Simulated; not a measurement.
## Run report: Si$_{24}$CO, single-point calculation

- system: Si$_{24}$CO (slab, 26 atoms in the cell)
- method: DFT, PBE, plane waves, PAW, PAW set soft_1

The structure derives from a Materials Project entry.

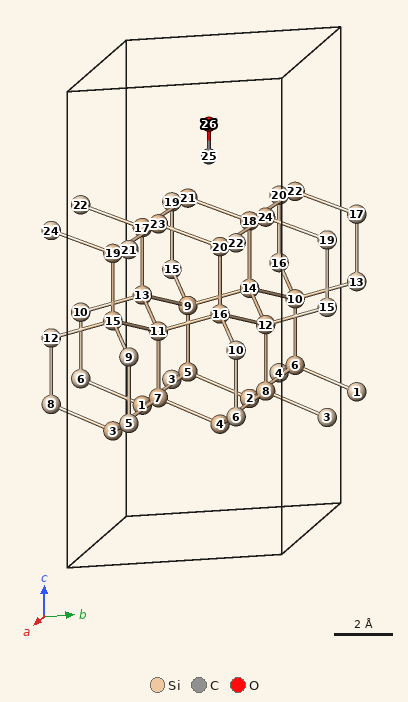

The structure as given in the input (ball-and-stick view of the cell of the calculation, with the vacuum cut short, seen slightly off an axis; neighbours outside the cell are drawn fainter; atoms are numbered from 1 in the order of the input). An atom can appear more than once, as a periodic image.

**The input**
```yaml
crystal:
  lattice:
    - [7.7021644571, 0.0, 0.0]
    - [-3.8510822285, 6.6702700839, 0.0]
    - [0.0, 0.0, 23.6820435059]
  atoms:
    - { symbol: Si, position: [0.3333333333, 0.1666666667, 0.168904343] }
    - { symbol: Si, position: [0.3333333333, 0.6666666667, 0.168904343] }
    - { symbol: Si, position: [0.8333333333, 0.1666666667, 0.168904343] }
    - { symbol: Si, position: [0.8333333333, 0.6666666667, 0.168904343] }
    - { symbol: Si, position: [0.1666666667, 0.3333333333, 0.2027310324] }
    - { symbol: Si, position: [0.1666666667, 0.8333333333, 0.2027310324] }
    - { symbol: Si, position: [0.6666666667, 0.3333333333, 0.2027310324] }
    - { symbol: Si, position: [0.6666666667, 0.8333333333, 0.2027310324] }
    - { symbol: Si, position: [0.1666666667, 0.3333333333, 0.3032821268] }
    - { symbol: Si, position: [0.1666666667, 0.8333333333, 0.3032821268] }
    - { symbol: Si, position: [0.6666666667, 0.3333333333, 0.3032821268] }
    - { symbol: Si, position: [0.6666666667, 0.8333333333, 0.3032821268] }
    - { symbol: Si, position: [0.3333333333, 0.1666666667, 0.3355610977] }
    - { symbol: Si, position: [0.3333333333, 0.6666666667, 0.3355610977] }
    - { symbol: Si, position: [0.8333333333, 0.1666666667, 0.3355610977] }
    - { symbol: Si, position: [0.8333333333, 0.6666666667, 0.3355610977] }
    - { symbol: Si, position: [0.3333333333, 0.1666666667, 0.4374962015] }
    - { symbol: Si, position: [0.3333333333, 0.6666666667, 0.4374962015] }
    - { symbol: Si, position: [0.8333333333, 0.1666666667, 0.4374962015] }
    - { symbol: Si, position: [0.8333333333, 0.6666666667, 0.4374962015] }
    - { symbol: Si, position: [0.1666666667, 0.3333333333, 0.4658400152] }
    - { symbol: Si, position: [0.1666666667, 0.8333333333, 0.4658400152] }
    - { symbol: Si, position: [0.6666666667, 0.3333333333, 0.4658400152] }
    - { symbol: Si, position: [0.6666666667, 0.8333333333, 0.4658400152] }
    - { symbol: C, position: [0.4166666667, 0.5, 0.545100805] }
    - { symbol: O, position: [0.4166666667, 0.5, 0.5936569112] }
basis:
  ecutwfc: 420
kpoints:
  mp_grid: { grid: [6, 6, 1] }
hamiltonian:
  xc: pbe
  pseudopotentials: { kind: paw, paw: { folder: soft_1 } }
scf:
  max_iter: 60
output:
  forces: true
  eigenvalues: true
efield:
  axis: 3
  dipole_correction: true
  ramp_width: 0.04
```

Launch command:
```bash
dft run input.yaml --threads 2 --pin off --max-ram 6144MiB --backend cpu --events-out ev --progress --plain --runs-dir out
```

**Log**
```
Error: YAML parse error: `scf.occupations.method` is required: fixed only where the cell keeps a band gap throughout the run, explicit beside scf.occupations.values (under evaluate: without them), else a smearing such as fermi_dirac (scf.occupations.width is optional; its entry in the input reference gives the default)
```

**What the run reported**

| quantity | value |
| --- | --- |
| outcome | refused by the program |
| hardware | 2 threads of Intel Xeon (Granite Rapids), 32 GiB of memory available, shared host |

**What went wrong**

This input holds a deliberate fault: no occupation method (`scf.occupations`). The program refused the input: “YAML parse error: `scf.occupations.method` is required: fixed only where the cell keeps a band gap throughout the run, explicit beside scf.occupations.values (under evaluate: without them), else a smearing such as fermi_dirac (scf.occupations.width is optional; its entry in the input reference gives the default)”

Run time: the run behind this (26 atoms in its input) lasted 0.02 s of wall time on 2 threads of Intel Xeon 6975P-C (Granite Rapids). The machine was shared, and the program was a development build.
